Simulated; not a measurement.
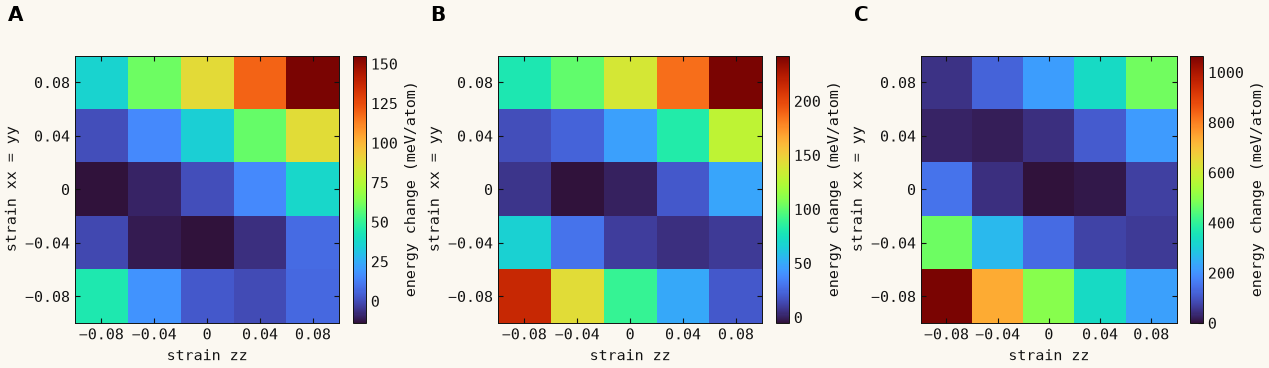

Each panel shows the map of the energy change over strain zz and strain xx = yy for one of these solids: HfH₂, I4/mmm (No. 139), 8.8 Å³/atom; NbRu, P4/mmm (No. 123), 15.2 Å³/atom; Sr, Fm-3m (No. 225), 56.3 Å³/atom.

How it was computed, with an electronic-structure code: biaxial strain in the xy plane and strain along z of a crystal, fractional coordinates fixed, by plane-wave density functional theory with PAW datasets, free energies less that of the undisturbed cell, pressure positive in compression. Level: PBEsol, no spin polarisation.

Which panel belongs to which solid?

Answer. A is Sr (energy change from −14 meV/atom to 155 meV/atom); B is HfH₂ (energy change from −5 meV/atom to 242 meV/atom); C is NbRu (energy change from 0 meV/atom to 1066 meV/atom).

For HfH₂, limits of the calculation: reference crystal is not relaxed.

For NbRu, limits of the calculation: reference crystal is not relaxed.

For Sr, limits of the calculation: narrow smearing for a metal; reference crystal is not relaxed.

Cost: 75 of the runs behind this (PBEsol single point) took 1.1 to 28 s of wall time each (median 9.2 s), on one thread of Arm Neoverse V1 or Arm Neoverse V2. The hosts were shared with other jobs. The program was a development build.
